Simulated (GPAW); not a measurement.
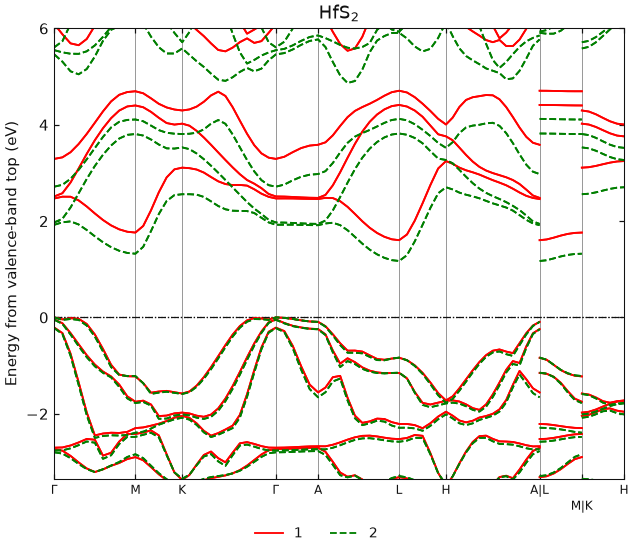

Band structures of CdI2-type HfS2, space group P-3m1, 3 atoms in the cell (a = 3.640 Å, c = 6.056 Å (hexagonal axes)), by two methods on the same cell. Each is counted from its own valence-band top.

Which curve is which? The methods: M06-L+SOC, optPBE-vdW+SOC.

Answer. 1 is M06-L+SOC; 2 is optPBE-vdW+SOC. M06-L+SOC gives a gap of 1.60 eV along the path and optPBE-vdW+SOC gives a gap of 1.17 eV along the path.

Settings. M06-L+SOC: GPAW PAW data sets (gpaw-data 1.2.1), spin-orbit coupling, no magnetisation, 6×6×3 k mesh, 600 eV cutoff, Fermi-Dirac smearing of 0.05 eV (GPAW 26.7.0). optPBE-vdW+SOC: GPAW PAW data sets (gpaw-data 1.2.1), spin-orbit coupling, no magnetisation, 6×6×3 k mesh, 600 eV cutoff, Fermi-Dirac smearing of 0.05 eV (GPAW 26.7.0).

Spin-orbit coupling was added after a scalar SCF, so levels and gaps hold it while energy, forces, pressure and moments don't. This program's spin-orbit splittings come out too wide for heavy elements. The PAW data sets were made with another functional. The cell is a database's computed one. LDA, GGA and most meta-GGA functionals understate gaps.

Wall-clock times with 3 atoms in the input: optPBE-vdW band structure, 38 s on one thread of AMD EPYC 9R45 (Zen 5); M06-L band structure, 5.1 min on one thread of Arm Neoverse V2. This isn't a like-for-like benchmark. The hosts were shared, so the times are rough.
